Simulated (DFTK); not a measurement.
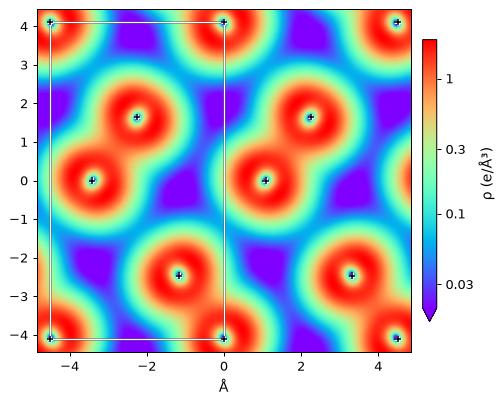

The valence charge density (pseudo) on a plane through atoms (crosses mark nuclei in the plane).

The calculation used Kohn-Sham DFT of a periodic cell, PBEsol, dojo.nc.sr.PBEsol.v0_4_1.standard.upf (DFTK 0.8.2).

Candidates:
A. Cl, a = 6.29 Å, b = 4.50 Å, c = 8.21 Å, α = 90.00°, β = 90.00°, γ = 90.00°. Space group Cmce.
B. BaTiO3, a = 5.65 Å, b = 5.65 Å, c = 6.96 Å, α = 90.00°, β = 90.00°, γ = 120.00°. Space group R3m.
C. AgCl, a = 5.47 Å, b = 5.47 Å, c = 5.47 Å, α = 90.00°, β = 90.00°, γ = 90.00°. Space group Fm-3m.

### Which candidate gave the map?

Candidate A: Cl on the (100) plane of the conventional cell, which holds Cl. Cl–Cl (2.02 Å): the density is about 1.1 e/Å³ at the midpoint.

Timing: 3 timed runs behind this (PBEsol single point; inputs of 2 to 5 atoms) took 1.7 to 19 min of wall time each, on one thread of Intel Xeon 6975P-C (Granite Rapids) or Intel Xeon at 2.5 GHz (Skylake/Cascade Lake). The hosts were shared with other jobs.
